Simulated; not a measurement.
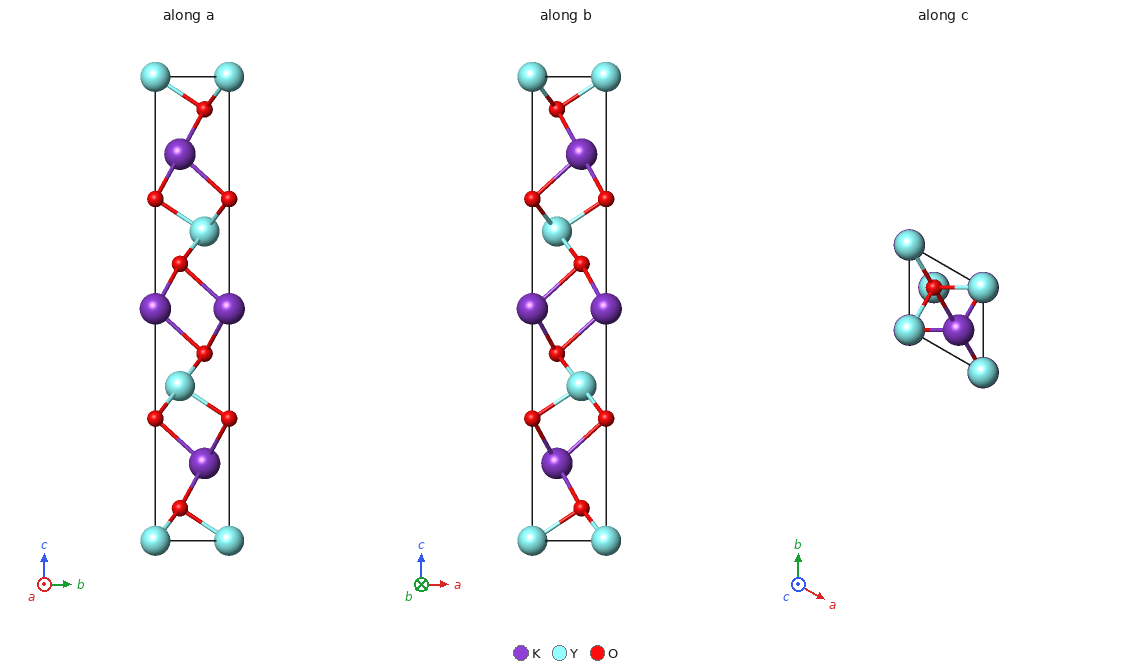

The crystal in a ball-and-stick representation, seen along the a axis, along the b axis and along the c axis. The conventional unit cell is drawn as a box.

Contacts drawn as bonds: K–O up to 3.50 Å, O–Y up to 3.33 Å (cut-off distances).

The composition is KYO2.

**Name the structure type.**

Α-NaFeO₂ type.

**Does the bonding give isolated units, chains, sheets or a framework?**

With all bonds counted the structure is a three-dimensional framework. Leaving out the bonds to K, what remains is YO2 layers parallel to (001).

The model was built from a structure listed in the Materials Project, with elements exchanged, so it need not be a known form of the compound. The cell was then strained or its atoms displaced on purpose. The program was used for an electronic-structure calculation on it.

At this level of theory the cell isn't at rest (stretched, at -18 GPa and force components up to 2.4 eV/Å), so its distances can differ from those at equilibrium, the more so the softer the solid.

Run time: the PBEsol single point behind this (4 atoms in its input) took 3 s (wall time) on one thread (processor not recorded). The program was a development build.
